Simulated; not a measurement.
**Geometry relaxation, with input and output: Rh**

The run: geometry relaxation of Rh (Fm-3m, 1 atom in the cell). Method and program: DFT PBEsol, scalar-relativistic, plane waves, PAW, no spin polarisation.

The structure derives from a Materials Project entry.

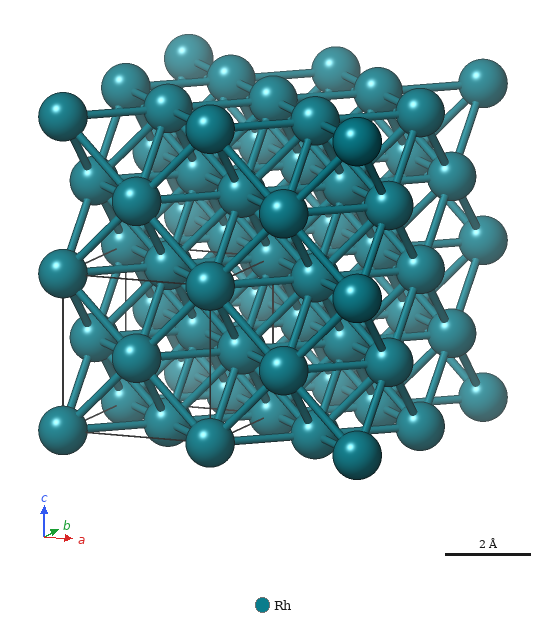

**Figure 1.** The starting structure (ball-and-stick view of the cell 4 times as large as that of the calculation, set on its symmetry axes, repeated 2 × 2 × 2, seen slightly off an axis). Near neighbours in the crystal (not all of them lie inside the picture): Rh has 12 Rh at 2.69 Å.

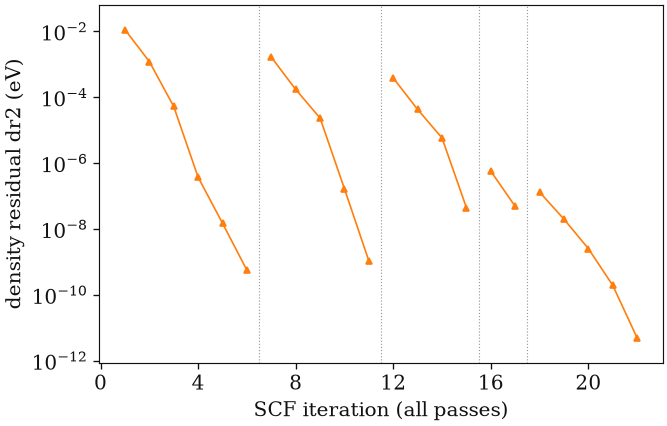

**Figure 2.** Convergence of the self-consistent field: density residual dr2 against the SCF iteration. The dotted lines part the SCF passes of the relaxation: geometry steps, rejected trials and re-solves on a re-selected basis. The 5 passes take 2 to 6 iterations each, 22 in all.

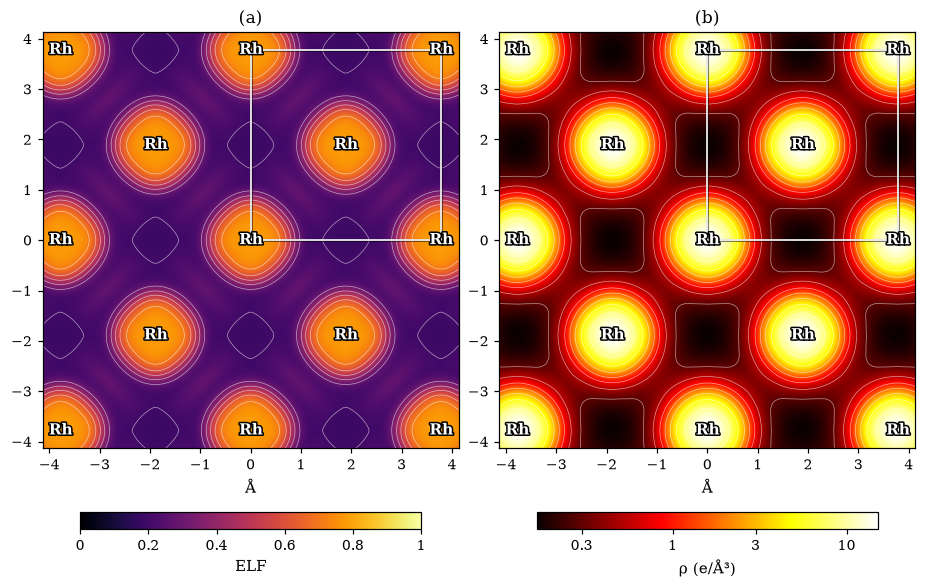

**Figure 3.** (a) ELF; (b) valence electron density on the (100) plane of the conventional cell. Atoms in the plane: Rh. Rh–Rh (2.67 Å): ρ at the midpoint is about 0.37 e/Å³; the ELF is about 0.25 at the midpoint (no localised pair between them). Away from the nuclei the density in this plane falls to 0.17 e/Å³ at its lowest. The strong features right at Rh lie inside the PAW spheres (semicore, d or f shells) and say nothing about bonding. The plotted fields are those of the smooth pseudo-waves, so they aren't physical inside the PAW spheres.

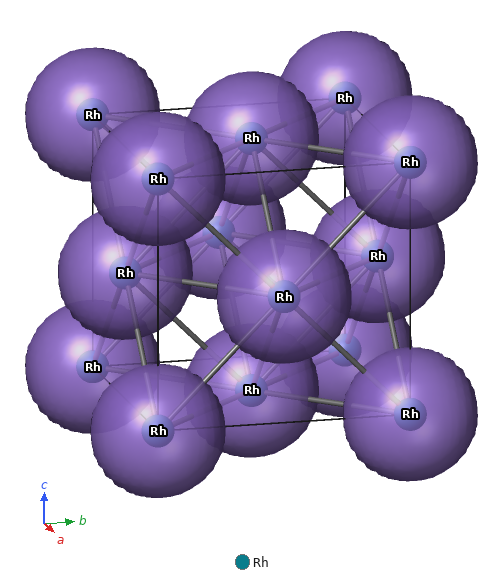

**Figure 4.** Isosurface of the valence charge density (pseudo) at 0.8 e/Å³ (purple), seen slightly off an axis. Sticks mark near contacts. The outline is the cell set on symmetry axes. At this value the density breaks into separate islands; it holds about 80 % of the electrons treated as valence (semicore included). It is pinched off along the Rh–Rh (2.67 Å) contacts. On the grid the lowest density along these lines, outside the cores, is 0.37 e/Å³ (Rh–Rh, 2.67 Å).

These pictures come from the run below.

**Input file**
```yaml
crystal:
  lattice:
    - [0.0, 1.9029860865, 1.9029860865]
    - [1.9029860865, 0.0, 1.9029860865]
    - [1.9029860865, 1.9029860865, 0.0]
  atoms:
    - { symbol: Rh, position: [0.0, 0.0, 0.0] }
basis:
  ecutwfc: 420
kpoints:
  mp_grid: { grid: [18, 18, 18] }
hamiltonian:
  xc: pbesol
scf:
  occupations: { method: gaussian, width: 0.1 }
output:
  forces: true
  stress: true
  eigenvalues: true
  write_density: true
  write_potential: true
  elf: true
  volumetric_format: npy
relax:
  adjacent_minimum: "off"
  f_tol: 0.005
  max_steps: 80
  cell: { stress_tol: 0.05 }
```

Launch command:
```bash
dft run input.yaml --threads 1 --pin off --max-ram 2560MiB --backend cpu --events-out ev --progress --plain --runs-dir out
```

**Output**
```
Engine: dft, x86_64-unknown-linux-gnu
Pseudopotentials: kind: paw
Pseudopotential: Rh, paw, valence charge 17, recommended cutoff 420 eV (normal), Rh.paw
Functional definition: PBEsol
  exchange = pbesol_x
  correlation = pbesol_c
Crystal: 1 atoms, lattice volume = 13.783 Å³
Basis set: ecut = 420 eV, 283 PW (Γ), exchange–correlation on 36×36×36 points (8 copies of the dense FFT grid, shifted against one another)
Bands: 13, of which v1, the nominal top of the filled ones, is band 9 counted from 1 (8 counted from 0)
Symmetry: 48 space group operations
Space group: Fm-3m (ITA 225), of the structure as read, at distance tolerance 2.4e-5 Å
k-points: 195 of 5832
Non-local potential: Rh, projectors of the file, l = 0: 3, l = 1: 2, l = 2: 2, l = 3: 1
PAW form: soft (Blöchl's): semilocal exchange-correlation on the pseudo side does not see the compensation charge
PAW frozen core: Rh, regenerated for the run's functional, and the local potential with it (the file was generated under x = pbe(κ = 0.804, μ = 0.2195149727645171), c = pbe(β = 0.06672455060314922))
PAW one-centre angular grid: Rh, 590 points (default); XC on 64 Gauss nodes
Initial density: superposition of atomic densities (neutral atoms: chi_scale 0, normalization atom), corrected by the library's trained network
Initial wavefunctions: pseudopotential atomic-orbital guess
Functional: x = pbesol(κ = 0.804, μ = 0.12345679012345678), c = pbesol(β = 0.046)
SCF iter   1: F=—  HF=-6338.747523 eV  |F-HF|=—  |Δ(HF+E_count)|=         —  Δρ=9.91e-3  dr2=1.12e-2  ethr=1.77e-3  ⟨swp⟩=4.9  Hψ=13949  notcnv=0
preconditioner: auto → none  [metal: Δε(μ)=0.009 eV  Ē_g=13.925 eV  σ=0.100 eV  W_gap=0.05  n_scr=0 (ndim 8)  ℏωp=30.0 eV  f_vac=0.000  D(μ)=1.36/eV (n_scr^D=14)]
SCF iter   2: F=—  HF=-6338.744383 eV  |F-HF|=—  |Δ(HF+E_count)|=   3.14e-3  Δρ=3.87e-3  dr2=1.20e-3  ethr=6.60e-5  ⟨swp⟩=2.7  Hψ=5687  notcnv=0  defer=14
SCF iter   3: F=—  HF=-6338.744020 eV  |F-HF|=—  |Δ(HF+E_count)|=   3.63e-4  Δρ=1.42e-3  dr2=5.18e-5  ethr=7.08e-6  ⟨swp⟩=2.4  Hψ=3704  notcnv=0  defer=14
SCF iter   4: F=—  HF=-6338.744005 eV  |F-HF|=—  |Δ(HF+E_count)|=   1.50e-5  Δρ=9.14e-5  dr2=3.68e-7  ethr=3.05e-7  ⟨swp⟩=2.1  Hψ=4145  notcnv=0  defer=14
iter 5 did not close the SCF: its close was put off for the readings that it lacked (scf_convergence_deferred on its scf_iter line)
SCF iter   5: F=-6338.744005 eV  HF=-6338.744005 eV  |F-HF|=3.50e-9  |Δ(HF+E_count)|=   6.73e-8  Δρ=2.32e-5  dr2=1.48e-8  ethr=2.16e-9  ⟨swp⟩=2.1  Hψ=4111  notcnv=0  defer=14
SCF iter   6: F=-6338.744005 eV  HF=-6338.744005 eV  |F-HF|=1.70e-10  |Δ(HF+E_count)|=  9.07e-10  Δρ=4.64e-6  dr2=5.53e-10  ethr=8.68e-11  ⟨swp⟩=5.7  Hψ=13447  notcnv=0
SCF 1 converged in 6 iterations: F = -6338.744005 eV  dr2 = 5.53e-10
  greatest PAW one-centre occupation: 1.000 electrons in one spin orbital (limit 2), on the Rh atom at site 0 (counted from 0), in its partial waves of l = 0
relax step   1: F+E_penalty+E_count = -6338.74400472 eV  Δ(F+E_penalty+E_count) = +0.000e0 eV  max|allowed force component| = 0.000e0 eV/Å  Δτ_max = 0.0000 Å  P = -5.767 GPa  Ω = 13.783 Å³  (6 SCF iters, dr2 threshold 1.00e-7 eV, accepted)
Crystal: 1 atoms, lattice volume = 13.263 Å³
Basis set: ecut = 420 eV, 259 PW (Γ), exchange–correlation on 36×36×36 points (8 copies of the dense FFT grid, shifted against one another)
Initial density: handed on by an earlier stage of this run
Initial wavefunctions: those handed on with the density
iter 1 solved again at ethr=1.17e-5 eV; its pass at ethr=3.10e-3 eV (dr2=2.00e-3 eV) is discarded
SCF iter   1: F=—  HF=-6338.745805 eV  |F-HF|=—  |Δ(HF+E_count)|=         —  Δρ=3.81e-3  dr2=1.63e-3  ethr=1.17e-5  ⟨swp⟩=1.1  Hψ=17165  notcnv=0
preconditioner: auto → none  [metal: Δε(μ)=0.007 eV  Ē_g=14.370 eV  σ=0.100 eV  W_gap=0.04  n_scr=0 (ndim 8)  ℏωp=30.6 eV  f_vac=0.000  D(μ)=1.28/eV (n_scr^D=14)]
SCF iter   2: F=—  HF=-6338.745440 eV  |F-HF|=—  |Δ(HF+E_count)|=   3.64e-4  Δρ=1.79e-3  dr2=1.71e-4  ethr=9.61e-6  ⟨swp⟩=2.0  Hψ=3392  notcnv=0
SCF iter   3: F=—  HF=-6338.745406 eV  |F-HF|=—  |Δ(HF+E_count)|=   3.40e-5  Δρ=7.51e-4  dr2=2.31e-5  ethr=1.01e-6  ⟨swp⟩=2.8  Hψ=3939  notcnv=0
SCF iter   4: F=—  HF=-6338.745414 eV  |F-HF|=—  |Δ(HF+E_count)|=   7.81e-6  Δρ=7.17e-5  dr2=1.64e-7  ethr=1.36e-7  ⟨swp⟩=1.0  Hψ=2535  notcnv=0
SCF iter   5: F=-6338.745414 eV  HF=-6338.745414 eV  |F-HF|=1.92e-10  |Δ(HF+E_count)|=   2.02e-7  Δρ=7.06e-6  dr2=1.06e-9  ethr=5.88e-10  ⟨swp⟩=7.6  Hψ=14038  notcnv=0
SCF 2 converged in 5 iterations: F = -6338.745414 eV  dr2 = 1.06e-9
relax step   2: F+E_penalty+E_count = -6338.74541437 eV  Δ(F+E_penalty+E_count) = -1.410e-3 eV  max|allowed force component| = 0.000e0 eV/Å  Δτ_max = 0.0000 Å  P = +5.529 GPa  Ω = 13.263 Å³  energy of the carried Pulay correction = +3.069e-4 eV  (5 SCF iters, dr2 threshold 1.00e-7 eV, accepted)
Crystal: 1 atoms, lattice volume = 13.512 Å³
iter 1 solved again at ethr=2.02e-6 eV; its pass at ethr=3.10e-3 eV (dr2=3.43e-4 eV) is discarded
SCF iter   1: F=—  HF=-6338.749398 eV  |F-HF|=—  |Δ(HF+E_count)|=         —  Δρ=1.81e-3  dr2=3.79e-4  ethr=2.02e-6  ⟨swp⟩=1.2  Hψ=17055  notcnv=0
preconditioner: auto → none  [metal: Δε(μ)=0.009 eV  Ē_g=14.174 eV  σ=0.100 eV  W_gap=0.05  n_scr=0 (ndim 8)  ℏωp=30.3 eV  f_vac=0.000  D(μ)=1.32/eV (n_scr^D=14)]
SCF iter   2: F=—  HF=-6338.749317 eV  |F-HF|=—  |Δ(HF+E_count)|=   8.07e-5  Δρ=8.73e-4  dr2=4.21e-5  ethr=2.02e-6  ⟨swp⟩=2.1  Hψ=3478  notcnv=0
SCF iter   3: F=—  HF=-6338.749311 eV  |F-HF|=—  |Δ(HF+E_count)|=   6.71e-6  Δρ=3.66e-4  dr2=5.73e-6  ethr=2.48e-7  ⟨swp⟩=2.8  Hψ=3934  notcnv=0
SCF iter   4: F=-6338.749312 eV  HF=-6338.749312 eV  |F-HF|=3.91e-8  |Δ(HF+E_count)|=   1.22e-6  Δρ=3.75e-5  dr2=4.39e-8  ethr=5.88e-10  ⟨swp⟩=6.3  Hψ=13966  notcnv=0
SCF 3 converged in 4 iterations: F = -6338.749312 eV  dr2 = 4.39e-8
relax step   3: F+E_penalty+E_count = -6338.74931203 eV  Δ(F+E_penalty+E_count) = -3.898e-3 eV  max|allowed force component| = 0.000e0 eV/Å  Δτ_max = 0.0000 Å  P = -0.223 GPa  Ω = 13.512 Å³  energy of the carried Pulay correction = +1.582e-4 eV  (4 SCF iters, dr2 threshold 1.00e-7 eV, accepted)
Crystal: 1 atoms, lattice volume = 13.503 Å³
iter 1 solved again at ethr=3.13e-9 eV; its pass at ethr=3.10e-3 eV (dr2=5.32e-7 eV) is discarded
SCF iter   1: F=—  HF=-6338.749324 eV  |F-HF|=—  |Δ(HF+E_count)|=         —  Δρ=6.64e-5  dr2=5.62e-7  ethr=3.13e-9  ⟨swp⟩=2.0  Hψ=16359  notcnv=0
preconditioner: auto → none  [metal: Δε(μ)=0.009 eV  Ē_g=14.177 eV  σ=0.100 eV  W_gap=0.05  n_scr=0 (ndim 8)  ℏωp=30.3 eV  f_vac=0.000  D(μ)=1.32/eV (n_scr^D=14)]
SCF iter   2: F=-6338.749325 eV  HF=-6338.749325 eV  |F-HF|=4.31e-8  |Δ(HF+E_count)|=   1.35e-6  Δρ=2.48e-5  dr2=4.80e-8  ethr=5.88e-10  ⟨swp⟩=5.7  Hψ=13987  notcnv=0
SCF 4 converged in 2 iterations: F = -6338.749325 eV  dr2 = 4.80e-8
relax step   4: F+E_penalty+E_count = -6338.74932492 eV  Δ(F+E_penalty+E_count) = -1.288e-5 eV  max|allowed force component| = 0.000e0 eV/Å  Δτ_max = 0.0000 Å  P = -0.008 GPa  Ω = 13.503 Å³  energy of the carried Pulay correction = +1.640e-4 eV  (2 SCF iters, dr2 threshold 1.00e-7 eV, accepted)
Initial wavefunctions: pseudopotential atomic-orbital guess (no wavefunctions were taken with the density)
iter 1 solved again at ethr=1.42e-8 eV; its pass at ethr=3.10e-3 eV (dr2=2.42e-6 eV) is discarded
SCF iter   1: F=—  HF=-6338.749166 eV  |F-HF|=—  |Δ(HF+E_count)|=         —  Δρ=5.82e-5  dr2=1.30e-7  ethr=1.42e-8  ⟨swp⟩=3.1  Hψ=21149  notcnv=0
preconditioner: auto → none  [metal: Δε(μ)=0.009 eV  Ē_g=14.178 eV  σ=0.100 eV  W_gap=0.05  n_scr=0 (ndim 8)  ℏωp=30.3 eV  f_vac=0.000  D(μ)=1.32/eV (n_scr^D=14)]
SCF iter   2: F=—  HF=-6338.749167 eV  |F-HF|=—  |Δ(HF+E_count)|=   6.74e-7  Δρ=2.34e-5  dr2=1.96e-8  ethr=7.62e-10  ⟨swp⟩=2.2  Hψ=3945  notcnv=0
SCF iter   3: F=—  HF=-6338.749167 eV  |F-HF|=—  |Δ(HF+E_count)|=  9.41e-10  Δρ=1.21e-5  dr2=2.50e-9  ethr=1.15e-10  ⟨swp⟩=2.3  Hψ=3273  notcnv=0
SCF iter   4: F=—  HF=-6338.749167 eV  |F-HF|=—  |Δ(HF+E_count)|=   1.26e-9  Δρ=3.59e-6  dr2=1.91e-10  ethr=1.47e-11  ⟨swp⟩=2.7  Hψ=4203  notcnv=0
SCF iter   5: F=-6338.749167 eV  HF=-6338.749167 eV  |F-HF|=4.55e-12  |Δ(HF+E_count)|=  1.87e-10  Δρ=5.51e-7  dr2=4.83e-12  ethr=1.00e-12  ⟨swp⟩=3.7  Hψ=11080  notcnv=0
SCF 5 converged in 5 iterations: F = -6338.749167 eV  dr2 = 4.83e-12
relax step   5: F+E_penalty+E_count = -6338.74916696 eV  Δ(F+E_penalty+E_count) = +1.580e-4 eV  max|allowed force component| = 0.000e0 eV/Å  Δτ_max = 0.0000 Å  P = -0.006 GPa  Ω = 13.503 Å³  stress off target by 5.91e-3 GPa  SCF on the basis re-selected at this cell (its energy is not comparable with the rows above)  (5 SCF iters)
basis re-selected at this cell: Δ(F+E_penalty+E_count) = +1.580e-4 eV, ΔP = +0.003 GPa vs the last step (what re-selecting the basis moved, of the pressure what is left beyond the Pulay correction that the steps carried, after the strain that the cell walked since its last selection, with what the two solves' SCF thresholds leave and, on support functions, any second-order correction that the steps lacked; it is no measure of the basis error at this ecutwfc). This SCF's stress stands 5.91e-3 GPa from its target on what of the cell is left free (relax.cell.stress_tol is 5.00e-2 GPa) and its largest allowed force component is 0.00e0 eV/Å (relax.f_tol is 5.00e-3 eV/Å): within both
SCF converged after 5 iterations
Free energy (F): -6338.749167 eV
Harris-Foulkes:  -6338.749167 eV  (|F-HF|=4.55e-12)
Internal energy: -6338.742575 eV  (E = F + TS)
E sigma→0 (E₀):  -6338.745871 eV
Entropy (-TS):   -0.006592 eV (-6.592 meV/atom)
Fermi energy:    22.774833 eV
--- Per-component energies (eV) ---
  E_band       = -79.890853
  E_kinetic    = 573.702931
  E_local      = -1541.086948  (includes V_loc(G=0)·N_el)
  E_nonlocal   = 356.245343
  E_hartree    = 540.552305
  E_xc         = -220.851993
  E_vxc        = -278.286305  (∫ρ·V_xc dr)
  E_paw        = -3523.787662  (= ΣΔE_a)
  E_vpaw       = -271.571279  (= ΣTr[D̂ρ^β])
  E_aug_tail   = 0.000801  (compensation charges beyond the density's cutoff)
  E_ewald      = -2523.793552
  E_core_change = 0.276200  (= ΣΔE_core)
  E_smearing   = -0.006592  (= −TS)
  E_closure    = 0.000000  (closes the sum)
  Σ components = -6338.749167   (vs F -6338.749167, Δ=0.00e0)
--- Forces (eV/Å), atoms counted from 1 ---
  atom   1  Rh    -0.00000000     0.00000000     0.00000000
  max |Σ_I F_I| component: 4.27e-31 eV/Å
--- Stress (GPa, compression-positive) ---
       -0.005912      -0.000000      -0.000000
       -0.000000      -0.005912      -0.000000
       -0.000000      -0.000000      -0.005912
  P = ⅓ Tr σ = -0.0059 GPa (-0.059 kbar)
--- Band table (eV; the first three rows and the last of 195) ---
  k-point 0: bands = ["-56.1105", "-23.5732", "-23.5732", "-23.5732", "14.5778", "19.5769", "19.5769", "19.5769", "21.7495", "21.7495", "38.4785", "43.9008", "43.9008"]
  k-point 1: bands = ["-56.1068", "-23.5977", "-23.5765", "-23.5765", "14.7048", "19.5193", "19.6275", "19.6275", "21.7207", "21.7207", "38.6643", "43.2441", "44.0851"]
  k-point 2: bands = ["-56.0962", "-23.6680", "-23.5860", "-23.5860", "15.0689", "19.3751", "19.7597", "19.7597", "21.6584", "21.6584", "39.1648", "41.8550", "44.6264"]
  k-point 194: bands = ["-55.9470", "-24.1289", "-24.0504", "-23.8694", "17.5172", "18.3779", "19.3252", "21.5913", "23.7936", "31.6910", "33.1795", "34.1033", "35.5668"]
--- Relaxed structure (4 steps of the walk, 4 accepted, 1 SCFs on fresh bases) ---
  F+E_penalty+E_count = -6338.74916696 eV   max|allowed force component| = 0.000e0 eV/Å   (the final SCF, on the basis selected at the relaxed cell)
  cell:  # Å, volume = 13.5026 Å³
    - [-2.547686016447779e-35, 1.8900012879614325, 1.8900012879614325]
    - [1.8900012879614325, -8.916901057567285e-35, 1.8900012879614325]
    - [1.8900012879614325, 1.8900012879614325, -7.515673748520996e-34]
  atoms:
    - { symbol: Rh, position: [0.0, 0.0, 0.0] }
```

**Trajectory as extended XYZ (Å, eV, eV/Å), 5 frames, from step=1 to step=5**
```
1
Lattice="0.0000 1.9030 1.9030 1.9030 0.0000 1.9030 1.9030 1.9030 0.0000" Properties=species:S:1:pos:R:3:forces:R:3 step=1 energy=-6338.74400 pressure_GPa=-5.77
Rh    0.0000    0.0000    0.0000    0.0000   0.0000   0.0000
1
Lattice="0.0000 1.8788 1.8788 1.8788 0.0000 1.8788 1.8788 1.8788 0.0000" Properties=species:S:1:pos:R:3:forces:R:3 step=2 energy=-6338.74541 pressure_GPa=5.53
Rh    0.0000    0.0000    0.0000    0.0000   0.0000   0.0000
1
Lattice="0.0000 1.8905 1.8905 1.8905 0.0000 1.8905 1.8905 1.8905 0.0000" Properties=species:S:1:pos:R:3:forces:R:3 step=3 energy=-6338.74931 pressure_GPa=-0.22
Rh    0.0000    0.0000    0.0000    0.0000   0.0000   0.0000
1
Lattice="0.0000 1.8900 1.8900 1.8900 0.0000 1.8900 1.8900 1.8900 0.0000" Properties=species:S:1:pos:R:3:forces:R:3 step=4 energy=-6338.74932 pressure_GPa=-0.01
Rh    0.0000    0.0000    0.0000    0.0000   0.0000   0.0000
1
Lattice="0.0000 1.8900 1.8900 1.8900 0.0000 1.8900 1.8900 1.8900 0.0000" Properties=species:S:1:pos:R:3:forces:R:3 step=5 energy=-6338.74917 pressure_GPa=-0.01
Rh    0.0000    0.0000    0.0000    0.0000   0.0000   0.0000
```

**Results in brief**

| quantity | value |
| --- | --- |
| outcome | converged |
| space group (tolerance 0.01 Å) | Fm-3m (225) |
| electrons treated | 17 |
| free energy | −6338.7492 eV |
| Fermi energy | 22.775 eV |
| gap on the k-point mesh | none (metallic) |
| pressure | −0.01 GPa |
| final volume | 13.50 Å³ |
| largest force (length of the vector) at the end | under 0.001 eV/Å |
| final cell | a = 2.673 Å, b = 2.673 Å, c = 2.673 Å, α = 60.00°, β = 60.00°, γ = 60.00° |
| hardware | 1 thread of AMD EPYC (Zen 3), 32 GiB of memory available, shared host |
| wall time | 11 s |
| peak memory | 0.37 GiB |
